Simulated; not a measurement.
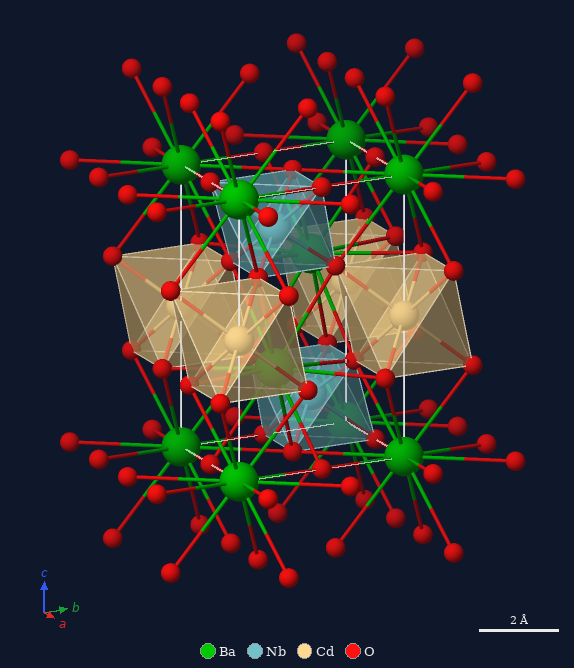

Structure drawing (polyhedral), viewed slightly off an axis. Lines trace the edges of the conventional unit cell. Some atoms of the next cells are drawn as well.

Ba3Nb2CdO9, space group P-3m1 (No. 164), a = 5.891 Å, b = 5.891 Å, c = 7.272 Å, α = 90.00°, β = 90.00°, γ = 120.00°. Source of the structure: a structure listed in the Materials Project. Earlier steps of the study may have refined or changed the cell and positions. It went into a calculation with the program.

This one geometry was computed with an electronic-structure code (DFT, plane waves, PAW) at five levels of theory: PBE, HSE06, r2SCAN, PBE0 and PBE with spin-orbit coupling. It was relaxed beforehand with r2SCAN.

Q: Which level gives the highest pressure at this volume, and what does that say about its equilibrium volume?

A: Highest: PBE (3.1 GPa) and PBE with spin-orbit coupling (3.1 GPa), which points to the largest equilibrium volume. Lowest, with the smallest volume: HSE06 (-1.7 GPa) and PBE0 (-1.7 GPa). Levels within 0.5 GPa of each other can't be told apart.

Q: How does the band gap change with the level of theory?

A: PBE with spin-orbit coupling: a gap of 3.06 eV, indirect; PBE: a gap of 3.09 eV, indirect; r2SCAN: a gap of 3.50 eV, indirect; HSE06: a gap of 4.49 eV, indirect; PBE0: a gap of 5.24 eV, indirect.

Q: Collect the results in a table.

A:
| level | cutoff (eV) | k-mesh of the run's cell | gap (eV) | pressure (GPa) |
| --- | --- | --- | --- | --- |
| PBE | 420 | 6×6×4 | 3.09 | 3.1 |
| HSE06 | 420 | 6×6×2 | 4.49 | -1.7 |
| r2SCAN | 500 | 6×6×4 | 3.50 | 0.0 |
| PBE0 | 420 | 6×6×2 | 5.24 | -1.7 |
| PBE with spin-orbit coupling | 420 | 6×6×4 | 3.06 | 3.1 |

Gaps are taken on the k-mesh, the band path or extra points of each run.

Run times: 5 timed runs behind this (inputs of 15 atoms) took 4.4 s to 2.3 min of wall time each (median 7 s), on one NVIDIA H100 GPU, with 2 threads of AMD EPYC 7R13 (Zen 3). Among them: r2SCAN single point, 4.4 s; PBE band structure, 4.5 s; HSE06 single point, 2.3 min; PBE0 single point, 2.3 min. Each time covers all that its run computed. The hosts were shared, so the times are rough. The program was a development build.
